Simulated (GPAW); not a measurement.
System: CdI2-type SnSe2, space group P-3m1, 3 atoms in the cell; at the first pressure, a = 3.816 Å, c = 6.217 Å (hexagonal axes). Cell and atoms are relaxed at each pressure. Method: PBEsol, PAW data sets generated in the run's folder for this functional, no spin polarisation, no spin-orbit coupling, 6×6×3 k mesh, 600 eV cutoff, Fermi-Dirac smearing of 0.05 eV (GPAW 26.7.0).

### How will the gap change from 0 GPa to 10 GPa?

The gap falls from 0.62 eV at 0 GPa to 0.15 eV at 5 GPa and closes on the mesh between 5 GPa and 10 GPa.

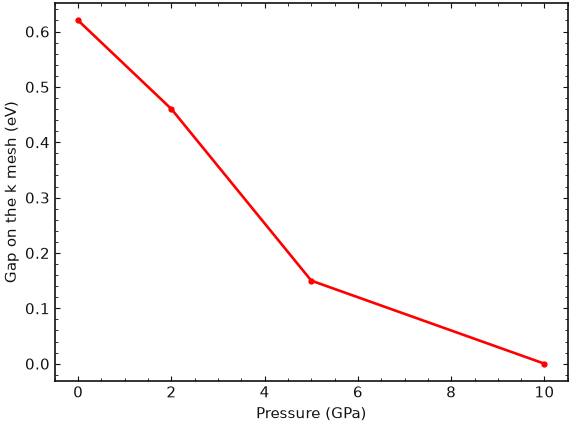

Smallest gap on the k mesh.

| pressure | gap (eV) | volume (Å³/atom) |
| --- | --- | --- |
| 0 GPa | 0.62 | 26.13 |
| 2 GPa | 0.46 | 24.42 |
| 5 GPa | 0.15 | 22.94 |
| 10 GPa | none | 21.38 |

Later steps reuse the first step's grids. This functional lacks dispersion, which binds the layers, so the relaxed spacing across them comes out too large. Spin-orbit coupling is left out, which matters for Sn and Se. An odd mesh through Γ misses points on the zone boundary, where band edges often lie. LDA, GGA and most meta-GGA functionals understate gaps.

Time and hardware: 4 timed runs behind this (PBEsol cell relaxation; inputs of 3 atoms) took 83 s to 2.6 min of wall time each, on one thread of AMD EPYC 7R43 (Zen 3). The hosts were shared, so the times are rough.
